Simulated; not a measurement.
# Single-point calculation of YNiC₂ (part 1 of 2)

The run: single-point calculation of YNiC₂ (4 atoms in the cell). Method and program: DFT, LDA, PAW with the program's default frozen-core files, scalar-relativistic, spin-polarised.

The structure derives from a Materials Project entry. It belongs to a series of runs on one base structure; here: free moments from the typed start, PAW files. Figures and captions count atoms from 1; the log counts them from 0 in places.

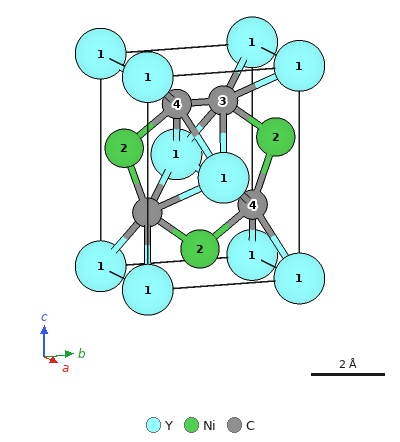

*The input geometry (ball-and-stick view of the cell 2 times as large as that of the calculation, set on its symmetry axes, seen slightly off an axis; atoms are numbered from 1 in the order of the input). An atom can appear more than once, as a periodic image.*

## Summary

```tsv
quantity	value
outcome	converged
space group (tolerance 0.01 Å)	Amm2 (38)
electrons treated	37
free energy	−10006.6101 eV
Fermi energy	13.648 eV
net moment of the cell	0.00 μB
integrated absolute moment	0.00 μB
pressure	−8.29 GPa
electronic character	metal
largest force (length of the vector)	0.123 eV/Å
hardware	2 threads of Arm Neoverse V1, 24 GiB of memory available, shared host
wall time	34 s (CPU time 64 s)
peak memory	0.51 GiB
```

## Remarks

The program warns: some starting moments were not kept. The cell is under a tension of 8.3 GPa at this level, so it is not at its equilibrium volume.

## Input
```yaml
crystal:
  lattice:
    - [3.61051776, 0.0, 0.0]
    - [0.0, 2.24279581, 2.99123466]
    - [0.0, -2.24279581, 2.99123466]
  atoms:
    - { symbol: "Y", position: [0.0, 0.00313647, 0.00313647], spin: 0.6 }
    - { symbol: Ni, position: [0.5, 0.61343209, 0.61343209], spin: 1.5 }
    - { symbol: C, position: [0.5, 0.45584038, 0.15059106] }
    - { symbol: C, position: [0.5, 0.15059106, 0.45584038] }
magnetization:
  spin_polarized: true
kpoints:
  mp_grid: { grid: [9, 9, 9] }
scf:
  occupations: { method: fermi_dirac, width: 0.1 }
  lower_state_search: "off"
hamiltonian:
  xc: lda
  pseudopotentials: { kind: paw }
output:
  forces: true
  stress: true
  eigenvalues: true
  populations: true
  dos: { projected: true, de: 0.1, e_range: [-8, 5] }
  write_density: true
  write_potential: true
  elf: true
  volumetric_format: npy
```

Command:
```bash
dft run input.yaml --threads 2 --pin off --max-ram 6144MiB --backend cpu --events-out ev --progress --plain --runs-dir out
```

## Output
```
Engine: dft, aarch64-unknown-linux-gnu
Pseudopotentials: kind: paw
Pseudopotential: Y, paw, valence charge 11, recommended cutoff 420 eV (normal), Y.paw
Pseudopotential: Ni, paw, valence charge 18, recommended cutoff 420 eV (normal), Ni.paw
Pseudopotential: C, paw, valence charge 4, recommended cutoff 420 eV (normal), C.paw
Functional definition: SPW92
  exchange = slater_x
  correlation = pw_c
Crystal: 4 atoms, lattice volume = 48.444 Å³
Basis set: ecut = 420 eV, 955 PW (Γ)
Bands: 24, of which v1, the nominal top of the filled ones, is band 19 counted from 1 (18 counted from 0)
Symmetry: 4 space group operations
Space group: Amm2 (ITA 38), of the structure as read, at distance tolerance 3.6e-5 Å
Magnetic group: BNS 38.187 (UNI 285), of the structure as read, at distance tolerance 3.6e-5 Å
k-points: 125 of 729 (time reversal used)
Non-local potential: Y, projectors of the file, l = 0: 3, l = 1: 2, l = 2: 2, l = 3: 1
Non-local potential: Ni, projectors of the file, l = 0: 3, l = 1: 2, l = 2: 3, l = 3: 1
Non-local potential: C, projectors of the file, l = 0: 2, l = 1: 2, l = 2: 1
PAW form: soft (Blöchl's): semilocal exchange-correlation on the pseudo side does not see the compensation charge
PAW frozen core: Y, regenerated for the run's functional, and the local potential with it (the file was generated under x = pbe(κ = 0.804, μ = 0.2195149727645171), c = pbe(β = 0.06672455060314922))
PAW frozen core: Ni, regenerated for the run's functional, and the local potential with it (the file was generated under x = pbe(κ = 0.804, μ = 0.2195149727645171), c = pbe(β = 0.06672455060314922))
PAW frozen core: C, regenerated for the run's functional, and the local potential with it (the file was generated under x = pbe(κ = 0.804, μ = 0.2195149727645171), c = pbe(β = 0.06672455060314922))
PAW one-centre angular grid: Y, 590 points (default); XC on 64 Gauss nodes
PAW one-centre angular grid: Ni, 590 points (default); XC on 64 Gauss nodes
PAW one-centre angular grid: C, 110 points (default); XC on 64 Gauss nodes
Initial density: superposition of atomic densities (chi_scale 0.1, normalization cell, long waves kept (reshape's long-wave potential 0.00 eV rms))
Starting moments: Σ|m| = 2.1 μB on 2 of 4 sites
Initial wavefunctions: pseudopotential atomic-orbital guess
Functional: x = slater, c = lda
SCF iter   1: F=—  HF=-10006.844543 eV  |F-HF|=—  |Δ(HF+E_count)|=         —  Δρ=1.05e-1 (↑1.05e-1 ↓5.15e-2)  dr2=3.35e0  dr2_m=1.97e0  M=0.387 μB ∫|m|=0.583 μB  β_m=0.30  ethr=3.10e-3  ⟨swp⟩=5.0  Hψ=21919  notcnv=0
preconditioner: auto → Kerker (q_TF=auto, 2.608 Å⁻¹)  [metal: Δε(μ)=0.003 eV  Ē_g=12.394 eV  σ=0.100 eV  W_gap=0.01  n_scr=16 (ndim 8)  ℏωp=27.7 eV  f_vac=0.000  D(μ)=1.34/eV (n_scr^D=8)]
spin=Collinear: Kerker preconditioning applied to the charge; magnetization (m = ρ↑ − ρ↓) channel mixes plain (no charge-response kernel on spin).
SCF iter   2: F=—  HF=-10006.713657 eV  |F-HF|=—  |Δ(HF+E_count)|=   1.31e-1  Δρ=8.81e-2 (↑3.85e-2 ↓8.81e-2)  dr2=1.89e0  dr2_m=1.52e0  M=0.265 μB ∫|m|=0.388 μB  β_m=0.30  ethr=3.10e-3  ⟨swp⟩=2.2  Hψ=11228  notcnv=0
SCF iter   3: F=—  HF=-10006.636544 eV  |F-HF|=—  |Δ(HF+E_count)|=   7.71e-2  Δρ=5.09e-2 (↑5.09e-2 ↓4.39e-2)  dr2=5.50e-1  dr2_m=8.46e-1  M=0.217 μB ∫|m|=0.346 μB  β_m=0.30  ethr=3.10e-3  ⟨swp⟩=2.1  Hψ=9681  notcnv=0
SCF iter   4: F=—  HF=-10006.540996 eV  |F-HF|=—  |Δ(HF+E_count)|=   9.55e-2  Δρ=3.63e-2 (↑3.37e-2 ↓3.63e-2)  dr2=6.78e-2  dr2_m=5.32e-1  M=0.174 μB ∫|m|=0.281 μB  β_m=0.30  ethr=1.49e-3  ⟨swp⟩=2.0  Hψ=10689  notcnv=0
SCF iter   5: F=—  HF=-10006.559742 eV  |F-HF|=—  |Δ(HF+E_count)|=   1.87e-2  Δρ=3.09e-2 (↑2.41e-2 ↓3.09e-2)  dr2=3.49e-2  dr2_m=3.34e-1  M=0.135 μB ∫|m|=0.228 μB  β_m=0.30  ethr=1.83e-4  ⟨swp⟩=2.3  Hψ=11083  notcnv=0
SCF iter   6: F=—  HF=-10006.576012 eV  |F-HF|=—  |Δ(HF+E_count)|=   1.63e-2  Δρ=2.38e-2 (↑2.38e-2 ↓1.93e-2)  dr2=9.55e-3  dr2_m=2.06e-1  M=0.108 μB ∫|m|=0.189 μB  β_m=0.30  ethr=9.44e-5  ⟨swp⟩=1.6  Hψ=7534  notcnv=0
SCF iter   7: F=—  HF=-10006.588652 eV  |F-HF|=—  |Δ(HF+E_count)|=   1.26e-2  Δρ=1.79e-2 (↑1.79e-2 ↓1.65e-2)  dr2=1.35e-3  dr2_m=1.31e-1  M=0.085 μB ∫|m|=0.154 μB  β_m=0.30  ethr=2.58e-5  ⟨swp⟩=2.1  Hψ=9081  notcnv=0
SCF iter   8: F=—  HF=-10006.596246 eV  |F-HF|=—  |Δ(HF+E_count)|=   7.59e-3  Δρ=1.38e-2 (↑1.38e-2 ↓1.37e-2)  dr2=1.63e-4  dr2_m=8.44e-2  M=0.067 μB ∫|m|=0.125 μB  β_m=0.30  ethr=3.64e-6  ⟨swp⟩=2.0  Hψ=7575  notcnv=0
Mixer restart at iter 8: flushing history
spin-set hold released at iteration 8 (site moments contracting): the magnetisation degrees of freedom join the quasi-Newton model from the next iteration; the mixer history was flushed
SCF iter   9: F=—  HF=-10006.601223 eV  |F-HF|=—  |Δ(HF+E_count)|=   4.98e-3  Δρ=1.13e-2 (↑1.08e-2 ↓1.13e-2)  dr2=9.73e-5  dr2_m=5.42e-2  M=0.053 μB ∫|m|=0.102 μB  β_m=0.54  ethr=4.41e-7  ⟨swp⟩=2.2  Hψ=10585  notcnv=0
SCF iter  10: F=—  HF=-10006.610644 eV  |F-HF|=—  |Δ(HF+E_count)|=   9.42e-3  Δρ=4.49e-3 (↑4.49e-3 ↓4.90e-4)  dr2=7.81e-3  dr2_m=1.86e-3  M=0.008 μB ∫|m|=0.022 μB  β_m=0.45  ethr=2.63e-7  ⟨swp⟩=3.1  Hψ=12896  notcnv=0
SCF iter  11: F=—  HF=-10006.610084 eV  |F-HF|=—  |Δ(HF+E_count)|=   5.60e-4  Δρ=6.82e-4 (↑5.02e-4 ↓6.82e-4)  dr2=2.63e-4  dr2_m=8.75e-5  M=-0.002 μB ∫|m|=0.006 μB  β_m=0.58  ethr=2.63e-7  ⟨swp⟩=2.7  Hψ=12350  notcnv=0
SCF iter  12: F=—  HF=-10006.610115 eV  |F-HF|=—  |Δ(HF+E_count)|=   3.09e-5  Δρ=2.73e-4 (↑2.04e-4 ↓2.73e-4)  dr2=1.91e-5  dr2_m=2.14e-5  M=-0.001 μB ∫|m|=0.003 μB  β_m=0.79  ethr=2.63e-7  ⟨swp⟩=1.5  Hψ=7304  notcnv=0
SCF iter  13: F=—  HF=-10006.610137 eV  |F-HF|=—  |Δ(HF+E_count)|=   2.28e-5  Δρ=1.86e-4 (↑1.86e-4 ↓1.61e-4)  dr2=3.99e-5  dr2_m=2.33e-7  M=-0.000 μB ∫|m|=0.000 μB  β_m=0.89  ethr=5.18e-8  ⟨swp⟩=2.1  Hψ=9477  notcnv=0
SCF iter  14: F=—  HF=-10006.610134 eV  |F-HF|=—  |Δ(HF+E_count)|=   3.36e-6  Δρ=3.80e-5 (↑3.80e-5 ↓2.96e-5)  dr2=1.39e-6  dr2_m=2.10e-8  M=-0.000 μB ∫|m|=0.000 μB  β_m=0.64  ethr=5.18e-8  ⟨swp⟩=1.9  Hψ=6612  notcnv=0
iter 15 did not close the SCF: its close was put off for a magnetic moment that had not settled (scf_convergence_deferred on its scf_iter line)
SCF iter  15: F=-10006.610134 eV  HF=-10006.610134 eV  |F-HF|=3.15e-8  |Δ(HF+E_count)|=   1.63e-7  Δρ=6.46e-6 (↑6.46e-6 ↓4.13e-6)  dr2=4.00e-8  dr2_m=1.85e-9  M=-0.000 μB ∫|m|=0.000 μB  β_m=0.82  ethr=2.70e-10  ⟨swp⟩=7.0  Hψ=37625  notcnv=0
SCF iter  16: F=-10006.610134 eV  HF=-10006.610134 eV  |F-HF|=1.41e-9  |Δ(HF+E_count)|=   5.47e-9  Δρ=1.34e-6 (↑1.05e-6 ↓1.34e-6)  dr2=2.76e-9  dr2_m=1.92e-11  M=-0.000 μB ∫|m|=0.000 μB  ethr=1.08e-10  ⟨swp⟩=5.6  Hψ=34198  notcnv=0
WARN: the starting moments were not kept: the SCF closed with an absolute magnetisation of 2.1e-6 μB, where they sum to 2.1 μB in size (2 sites). That is at most 0.1 of that sum. Measured as dr2_m measures the in/out step, that magnetisation stands 4.4e-12 eV from none, at or under the dr2_threshold of 1.0e-7 eV: it is no larger than a step whose dr2_m would equal this threshold. The system may hold no moment; this SCF shows only that its start led to no more than that. To try another start: raise the starting moments (crystal.atoms[].spin, magnetization.per_species, magnetization.initial_magnetization, or on a non-collinear deck that types none of these the spinor_matrix: blocks that start its atoms; where the total moment is fixed, keep their sum and leave initial_magnetization as it is; typed ones take the place of any that the run laid by itself, positive ones on a crystal's lanthanoids without a Hubbard term where scf.initial_density.shell_occupations: [] is typed) or, if the notice of its spin-set hold's release reads "site moments contracting" or "site moments show no strong build", lengthen the hold (scf.mixing.spin_hold: { on: { confirm: 4 } }). Each may lead to a state that holds a moment. A second SCF, from the converged charge density, with the starting moments and any scf.initial_density.shell_occupations laid on it anew, would have followed, and was not run: the deck does not ask for one (magnetization.retry_lost_moments is false, the default). To let it run, set magnetization.retry_lost_moments: true and run the deck again, where that key's refused combinations let it; where memory then withholds it, that run's warning says so.
SCF 1 converged in 16 iterations: F = -10006.610134 eV  dr2 = 2.76e-9
  greatest PAW one-centre occupation: 1.001 electrons in one spin orbital (limit 2), on the Ni atom at site 1 (counted from 0), in its partial waves of l = 1
```

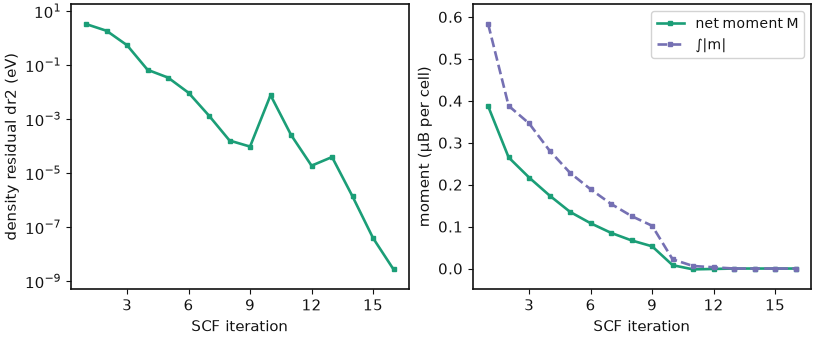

*Convergence of the self-consistent field: density residual dr2 and magnetic moment against the SCF iteration.*

The residual falls unevenly and jumps up by a factor of two or more 2 times on the way down. The net moment goes from 0.4 to 0.0 μB per cell, and ∫|m| falls to zero.

```
SCF converged after 16 iterations
Magnetization: -0.0000 μB (18.5000 up, 18.5000 down)
Absolute magnetization: 0.0000 μB (∫|ρ↑−ρ↓|, with the PAW one-centre terms)
Spin contamination: 0.0000 ħ² per cell (⟨S²⟩ above its minimum at these occupations)
Per-site moments (μB) at R_I (Å): [(-2.1678559287613477e-7, 1.0875028484434182), (-1.050263163349278e-6, 0.7952816982333033), (2.5697698186580364e-8, 0.564804814118613), (2.5697698276792297e-8, 0.564804814118613)]
Free energy (F): -10006.610134 eV
Harris-Foulkes:  -10006.610134 eV  (|F-HF|=1.41e-9)
Internal energy: -10006.567414 eV  (E = F + TS)
E sigma→0 (E₀):  -10006.588774 eV
Entropy (-TS):   -0.042720 eV (-10.680 meV/atom)
Fermi energy:    13.648275 eV
--- Per-component energies (eV) ---
  E_band       = -412.749571
  E_kinetic    = 768.579004
  E_local      = -5252.962412  (includes V_loc(G=0)·N_el)
  E_nonlocal   = 745.054047
  E_hartree    = 2174.021026
  E_xc         = -353.934721
  E_vxc        = -429.610621  (∫ρ·V_xc dr)
  E_paw        = -4467.838738  (= ΣΔE_a)
  E_vpaw       = -591.854339  (= ΣTr[D̂ρ^β])
  E_aug_tail   = 0.000450  (compensation charges beyond the density's cutoff)
  E_ewald      = -3620.375441
  E_core_change = 0.889371  (= ΣΔE_core)
  E_smearing   = -0.042720  (= −TS)
  E_closure    = 0.000000  (closes the sum)
  Σ components = -10006.610134   (vs F -10006.610134, Δ=0.00e0)
--- Forces (eV/Å), atoms counted from 1 ---
  atom   1  Y      0.00000000     0.00000000    -0.01385296
  atom   2  Ni     0.00000000     0.00000000     0.07901600
  atom   3  C      0.00000000    -0.11911436    -0.03258119
  atom   4  C      0.00000000     0.11911436    -0.03258119
  max |Σ_I F_I| component: 6.57e-7 eV/Å
--- Stress (GPa, compression-positive) ---
       -7.064316       0.000000       0.000000
        0.000000      -8.692819       0.000000
        0.000000       0.000000      -9.119499
  P = ⅓ Tr σ = -8.2922 GPa (-82.922 kbar)
--- Band table (eV; the first three rows and the last of 250) ---
```
